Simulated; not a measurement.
# TaAlO4: band-structure calculation (part 1 of 2)

System: TaAlO4 (Cmmm, 6 atoms in the cell).
Method: DFT, HSE06, plane waves, PAW, no spin polarisation (unnamed code).

The structure derives from a Materials Project entry. The geometry comes from this level: r2SCAN. Figures and captions count atoms from 1; the log counts them from 0 in places.

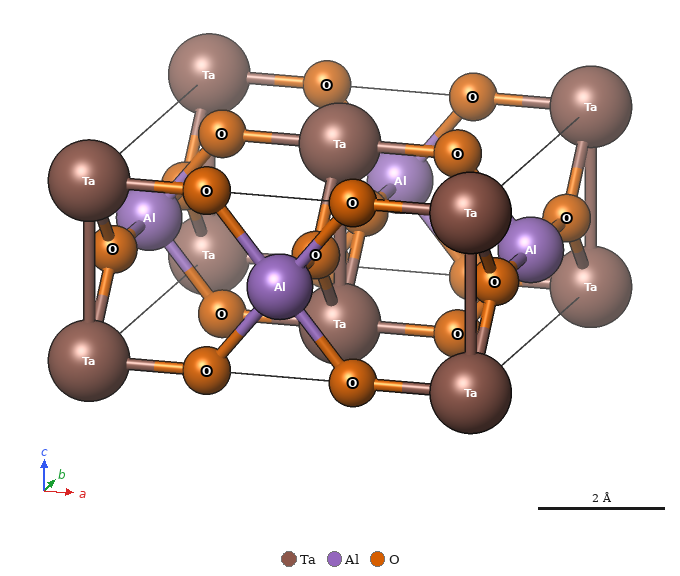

Fig. 1: The input geometry (ball-and-stick view of the cell 2 times as large as that of the calculation, set on its symmetry axes, seen slightly off an axis). Near neighbours in the crystal (not all of them lie inside the picture): Ta has 6 O at 1.97 to 1.99 Å and 2 Ta at 2.99 Å; Al has 6 O at 1.93 to 1.94 Å; O has 2 Al at 1.93 Å and 1 Ta at 1.97 Å; O has 1 Al at 1.94 Å and 2 Ta at 1.99 Å.

## The input
```yaml
crystal:
  lattice:
    - [3.1898227527, -3.2479977863, 0.0]
    - [3.1898227527, 3.2479977863, 0.0]
    - [0.0, 0.0, 2.9871339744]
  atoms:
    - { symbol: Ta, position: [0.0, 0.0, 0.0] }
    - { symbol: Al, position: [0.5, 0.5, 0.5] }
    - { symbol: O, position: [0.6917307821, 0.6917307821, 0.0] }
    - { symbol: O, position: [0.7986433614, 0.2013566386, 0.5] }
    - { symbol: O, position: [0.2013566386, 0.7986433614, 0.5] }
    - { symbol: O, position: [0.3082692179, 0.3082692179, 0.0] }
kpoints:
  mp_grid: { grid: [4, 4, 6] }
  band_path:
    path:
      - [0.0, 0.0, 0.0]
      - [-0.5, 0.5, 0.0]
      - [-0.491124679, 0.508875321, 0.0]
      - [0.491124679, 0.491124679, 0.0]
      - [0.0, 0.0, 0.5]
      - [0.491124679, 0.491124679, 0.5]
      - [-0.491124679, 0.508875321, 0.5]
      - [-0.5, 0.5, 0.5]
      - [0.0, 0.5, 0.0]
    npoints: 1
hamiltonian:
  xc: hse06
scf:
  occupations: { method: fixed }
  n_extra_bands: 5
output:
  forces: true
  stress: true
  eigenvalues: true
```

Hardware: 4 threads of AMD EPYC (Zen 3), 189 GiB of memory available, shared host.

Launch command:
```bash
dft run input.yaml --threads 4 --pin off --max-ram 6451MiB --backend cpu --events-out ev --progress --plain --runs-dir out
```

## Output
```
Warning: output.stress: scf.convergence.dr2_threshold = 1e-7 eV (the SCF's general default) is looser than the 6e-10 eV advised for a printed stress (1e-10 eV for each atom of the cell: 6). What an SCF threshold leaves in a stress goes as its square root, and in the free energy as the threshold itself, and one threshold admits the most on a small cell: of the crystals measured, under no hybrid functional and no lock of the moments, on runs that ended without the residual-converged pass, on stresses that held no estimate of that error, the worst erred by over 100 MPa in a component at 1e-7 eV an atom and by under 5 at 1e-10. Set scf.convergence.dr2_threshold to 6e-10 eV or tighter. The threshold is an SCF's pass mark: one that does not reach it within its budget of iterations ends unconverged, or closes short of it on a stop that the run arms, and scf.convergence.dr2_threshold's page says what that costs each kind of run
Warning: output.stress: scf.exx.energy_threshold = 1e-6 eV is looser than the 6e-8 eV advised for a stress under a hybrid functional (1e-8 eV for each atom of the cell: 6). Every SCF of the exchange loop can meet its threshold on dr2 while the loop round them stops early: no threshold on dr2 bounds what that leaves in the stress. Set scf.exx.energy_threshold to 6e-8 eV or tighter. The threshold is the loop's pass mark: a loop that does not reach it within its budget of cycles ends unconverged, and scf.exx.energy_threshold's page has the law
scf.n_extra_bands = 5 over 20 filled bands (N_el = 40.0): the run solves 25 bands
Engine: dft, x86_64-unknown-linux-gnu
Pseudopotentials: kind: paw
Pseudopotential: Ta, paw, valence charge 13, recommended cutoff 420 eV (normal), Ta.paw
Pseudopotential: Al, paw, valence charge 3, recommended cutoff 420 eV (normal), Al.paw
Pseudopotential: O, paw, valence charge 6, recommended cutoff 420 eV (normal), O.paw
Functional definition: HSE06
  parameter a = 0.25
  parameter omega = 0.11/bohr
  exchange = pbe_x - a*pbe_x_sr(omega) + a*exact_x_sr(omega)
  correlation = pbe_c
davidson cushion auto → on  (no smearing: the cushion is to keep the highest requested band from converging to the state above it; pin scf.eigensolver.cushion to override)
Crystal: 6 atoms, lattice volume = 61.897 Å³
Basis set: ecut = 420 eV, 1197 PW (Γ), exchange–correlation on 64×64×40 points (8 copies of the dense FFT grid, shifted against one another)
Bands: 25, of which v1, the nominal top of the filled ones, is band 20 counted from 1 (19 counted from 0)
Symmetry: 8 space group operations
Space group: Cmmm (ITA 65), of the structure as read, at distance tolerance 4.0e-5 Å
k-points: 28 of 96
Non-local potential: Ta, projectors of the file, l = 0: 3, l = 1: 2, l = 2: 2, l = 3: 1
Non-local potential: Al, projectors of the file, l = 0: 2, l = 1: 2, l = 2: 1
Non-local potential: O, projectors of the file, l = 0: 2, l = 1: 2, l = 2: 1
PAW form: soft (Blöchl's): semilocal exchange-correlation on the pseudo side does not see the compensation charge
PAW frozen core: Ta, regenerated for the run's functional, and the local potential with it (the file was generated under x = pbe(κ = 0.804, μ = 0.2195149727645171), c = pbe(β = 0.06672455060314922))
PAW frozen core: Al, regenerated for the run's functional, and the local potential with it (the file was generated under x = pbe(κ = 0.804, μ = 0.2195149727645171), c = pbe(β = 0.06672455060314922))
PAW frozen core: O, regenerated for the run's functional, and the local potential with it (the file was generated under x = pbe(κ = 0.804, μ = 0.2195149727645171), c = pbe(β = 0.06672455060314922))
PAW one-centre angular grid: Ta, 590 points (default); XC on 64 Gauss nodes
PAW one-centre angular grid: Al, 110 points (default); XC on 64 Gauss nodes
PAW one-centre angular grid: O, 110 points (default); XC on 96 Gauss nodes
Initial density: superposition of atomic densities (neutral atoms: chi_scale 0, normalization atom), corrected by the library's trained network
Initial wavefunctions: pseudopotential atomic-orbital guess
Functional: x = pbe(κ = 0.804, μ = 0.2195149727645171), c = pbe(β = 0.06672455060314922), warm-up for x = pbe(κ = 0.804, μ = 0.2195149727645171) + 0.25 (exact − pbe) at short range (hse, ω = 0.20786987370883472 Å⁻¹), c = pbe(β = 0.06672455060314922); HSE06 as pw.x's `hse` composes it (authors' and Libxc's form: `xc: wpbeh`)
SCF iter   1: F=—  HF=-12746.754364 eV  |F-HF|=—  |Δ(HF+E_count)|=         —  Δρ=8.77e-3  dr2=7.53e-2  ethr=1.77e-3  ⟨swp⟩=6.8  Hψ=3276  notcnv=0
preconditioner: auto → none  [insulator: Δε(μ)=2.215 eV  Ē_g=12.810 eV  n_scr=18 (ndim 8)  ℏωp=26.7 eV  f_vac=0.000]
SCF iter   2: F=—  HF=-12746.749280 eV  |F-HF|=—  |Δ(HF+E_count)|=   5.08e-3  Δρ=8.63e-3  dr2=5.87e-2  ethr=1.88e-4  ⟨swp⟩=4.0  Hψ=2090  notcnv=0
iter 3 solved again at ethr=3.83e-6 eV; its pass at ethr=1.47e-4 eV (dr2=1.53e-3 eV) is discarded
SCF iter   3: F=—  HF=-12746.736280 eV  |F-HF|=—  |Δ(HF+E_count)|=   1.30e-2  Δρ=2.15e-3  dr2=1.56e-3  ethr=3.83e-6  ⟨swp⟩=3.7  Hψ=3524  notcnv=0  defer=2
SCF iter   4: F=-12746.736114 eV  HF=-12746.736097 eV  |F-HF|=1.73e-5  |Δ(HF+E_count)|=   1.83e-4  Δρ=4.98e-4  dr2=4.86e-5  ethr=3.83e-6  ⟨swp⟩=3.0  Hψ=1695  notcnv=0  defer=1
SCF 1 stopped early in 4 iterations: F = -12746.736114 eV  dr2 = 4.86e-5
  greatest PAW one-centre occupation: 0.998 electrons in one spin orbital (limit 2), on the Ta atom at site 0 (counted from 0), in its partial waves of l = 0
Initial density: handed on by an earlier stage of this run
Initial wavefunctions: those handed on with the density
Functional: x = pbe(κ = 0.804, μ = 0.2195149727645171) + 0.25 (exact − pbe) at short range (hse, ω = 0.20786987370883472 Å⁻¹), c = pbe(β = 0.06672455060314922); HSE06 as pw.x's `hse` composes it (authors' and Libxc's form: `xc: wpbeh`)
Exchange kernel: α = 0.2500, screened, ω = 0.2079 Å⁻¹, Wigner–Seitz truncation, v(0) = 1042.6125 eV·Å³, q-mesh 4×4×6, nearest image of the exchange supercell L = 17.92 Å, pair-density grid 24×24×15, without the augmentation charges, whose exchange is taken in its separable form by FFT convolution over the k-point mesh (sized by the pseudopotential files, 32×32×20 at the most), smooth part of the exact exchange by density-matrix convolution
Frozen-core exchange: fock
SCF iter   1: F=—  HF=-12747.250216 eV  |F-HF|=—  |Δ(HF+E_count)|=         —  Δρ=1.26e-2  dr2=1.76e-1  ethr=1.22e-6  ⟨swp⟩=7.3  Hψ=3717  notcnv=0
preconditioner: auto → none  [insulator: Δε(μ)=3.799 eV  Ē_g=15.100 eV  n_scr=18 (ndim 8)  ℏωp=26.7 eV  f_vac=0.000]
SCF iter   2: F=—  HF=-12747.212462 eV  |F-HF|=—  |Δ(HF+E_count)|=   3.78e-2  Δρ=1.01e-2  dr2=7.16e-2  ethr=1.22e-6  ⟨swp⟩=6.3  Hψ=3467  notcnv=0  defer=1
SCF iter   3: F=—  HF=-12747.196927 eV  |F-HF|=—  |Δ(HF+E_count)|=   1.55e-2  Δρ=2.97e-3  dr2=5.17e-3  ethr=1.22e-6  ⟨swp⟩=5.1  Hψ=2954  notcnv=0
SCF iter   4: F=—  HF=-12747.214017 eV  |F-HF|=—  |Δ(HF+E_count)|=   1.71e-2  Δρ=1.67e-3  dr2=1.97e-3  ethr=1.22e-6  ⟨swp⟩=4.3  Hψ=2509  notcnv=0
SCF iter   5: F=—  HF=-12747.213469 eV  |F-HF|=—  |Δ(HF+E_count)|=   5.48e-4  Δρ=3.82e-4  dr2=5.59e-5  ethr=1.22e-6  ⟨swp⟩=3.8  Hψ=2003  notcnv=0
SCF iter   6: F=—  HF=-12747.213640 eV  |F-HF|=—  |Δ(HF+E_count)|=   1.71e-4  Δρ=1.99e-4  dr2=1.56e-5  ethr=9.46e-8  ⟨swp⟩=4.4  Hψ=2275  notcnv=0  defer=6
SCF iter   7: F=-12747.213637 eV  HF=-12747.213637 eV  |F-HF|=2.21e-7  |Δ(HF+E_count)|=   3.10e-6  Δρ=4.93e-5  dr2=1.78e-6  ethr=3.70e-8  ⟨swp⟩=3.0  Hψ=1753  notcnv=0
SCF 2 stopped early in 7 iterations: F = -12747.213637 eV  dr2 = 1.78e-6
  Residual-converged pass: ⟨swp⟩=4.0  Hψ=2215  notcnv=0  max |occ|·‖R‖ = 6.5e-6 eV (tolerance 6.7e-6 eV)  dr2=1.81e-6  dr2_onsite=1.02e-7  max |Δocc| = 0.0e0
  greatest PAW one-centre occupation: 0.997 electrons in one spin orbital (limit 2), on the Ta atom at site 0 (counted from 0), in its partial waves of l = 0
hybrid outer 1: dexx = +1.947e-2 eV, tail = 2.63e-5 eV
Exchange kernel: α = 0.2500, screened, ω = 0.2079 Å⁻¹, Wigner–Seitz truncation, v(0) = 1042.6125 eV·Å³, q-mesh 4×4×6, nearest image of the exchange supercell L = 17.92 Å, pair-density grid 24×24×15, without the augmentation charges, whose exchange is taken in its separable form by FFT convolution over the k-point mesh (sized by the pseudopotential files, 32×32×20 at the most), smooth part of the exact exchange by density-matrix convolution
Frozen-core exchange: fock
SCF iter   1: F=—  HF=-12747.213346 eV  |F-HF|=—  |Δ(HF+E_count)|=         —  Δρ=4.94e-5  dr2=7.47e-7  ethr=3.28e-7  ⟨swp⟩=3.9  Hψ=1672  notcnv=0
preconditioner: auto → none  [insulator: Δε(μ)=3.488 eV  Ē_g=14.846 eV  n_scr=18 (ndim 8)  ℏωp=26.7 eV  f_vac=0.000]
SCF iter   2: F=—  HF=-12747.213347 eV  |F-HF|=—  |Δ(HF+E_count)|=   2.62e-7  Δρ=2.70e-5  dr2=2.32e-7  ethr=1.41e-9  ⟨swp⟩=4.5  Hψ=2500  notcnv=0
SCF iter   3: F=—  HF=-12747.213347 eV  |F-HF|=—  |Δ(HF+E_count)|=   4.33e-7  Δρ=1.23e-5  dr2=4.67e-8  ethr=4.43e-10  ⟨swp⟩=4.4  Hψ=2171  notcnv=0  defer=27
SCF iter   4: F=—  HF=-12747.213347 eV  |F-HF|=—  |Δ(HF+E_count)|=   1.48e-8  Δρ=3.98e-6  dr2=5.76e-9  ethr=1.08e-10  ⟨swp⟩=3.2  Hψ=1752  notcnv=0
SCF iter   5: F=-12747.213347 eV  HF=-12747.213347 eV  |F-HF|=3.18e-9  |Δ(HF+E_count)|=   6.04e-9  Δρ=2.46e-6  dr2=3.37e-9  ethr=1.16e-11  ⟨swp⟩=4.6  Hψ=1967  notcnv=0  defer=33
SCF 3 converged in 5 iterations: F = -12747.213347 eV  dr2 = 3.37e-9
  Residual-converged pass: ⟨swp⟩=3.0  Hψ=1727  notcnv=0  max |occ|·‖R‖ = 7.4e-7 eV (tolerance 7.7e-7 eV)  dr2=3.36e-9  dr2_onsite=2.68e-10  max |Δocc| = 0.0e0
hybrid outer 2: dexx = +5.335e-7 eV, tail = 1.35e-8 eV, Δε = 1.91e-3 eV (about 4.69e-5 eV left of the loop's levels), ΔF = 1.90e-2 eV/Å (tail 1.52e-3)
Exchange kernel: α = 0.2500, screened, ω = 0.2079 Å⁻¹, Wigner–Seitz truncation, v(0) = 1042.6125 eV·Å³, q-mesh 4×4×6, nearest image of the exchange supercell L = 17.92 Å, pair-density grid 24×24×15, without the augmentation charges, whose exchange is taken in its separable form by FFT convolution over the k-point mesh (sized by the pseudopotential files, 32×32×20 at the most), smooth part of the exact exchange by density-matrix convolution
Frozen-core exchange: fock
SCF iter   1: F=—  HF=-12747.213347 eV  |F-HF|=—  |Δ(HF+E_count)|=         —  Δρ=4.47e-6  dr2=8.51e-9  ethr=1.69e-10  ⟨swp⟩=5.7  Hψ=1689  notcnv=0
preconditioner: auto → none  [insulator: Δε(μ)=3.489 eV  Ē_g=14.846 eV  n_scr=18 (ndim 8)  ℏωp=26.7 eV  f_vac=0.000]
SCF iter   2: F=-12747.213347 eV  HF=-12747.213347 eV  |F-HF|=2.00e-11  |Δ(HF+E_count)|=   2.53e-9  Δρ=3.95e-7  dr2=7.58e-11  ethr=2.09e-11  ⟨swp⟩=3.1  Hψ=1886  notcnv=0
SCF 4 converged in 2 iterations: F = -12747.213347 eV  dr2 = 7.58e-11
  Residual-converged pass: ⟨swp⟩=3.1  Hψ=1929  notcnv=0  max |occ|·‖R‖ = 4.5e-7 eV (tolerance 4.5e-7 eV)  dr2=7.66e-11  dr2_onsite=5.21e-12  max |Δocc| = 0.0e0
```

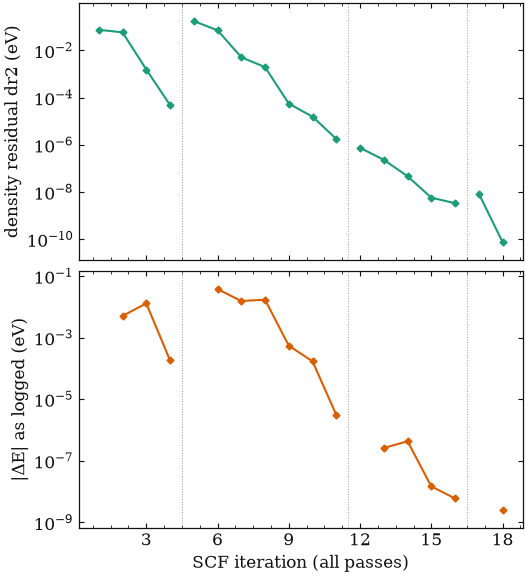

Fig. 2: Convergence of the self-consistent field: density residual dr2 and size of the energy change against the SCF iteration. The run starts with a semilocal functional; after that each stretch between dotted lines is one SCF of the hybrid functional between two exact rebuilds of the exchange operator by the outer loop. Early passes are stopped at a loose threshold. The passes take 4, 7, 5 and 2 iterations.

Run time: the HSE06 single point behind this (6 atoms in its input) took 1.8 min of wall time on 4 threads of AMD EPYC (Zen 3). The machine was shared, and the unnamed code was a development build.
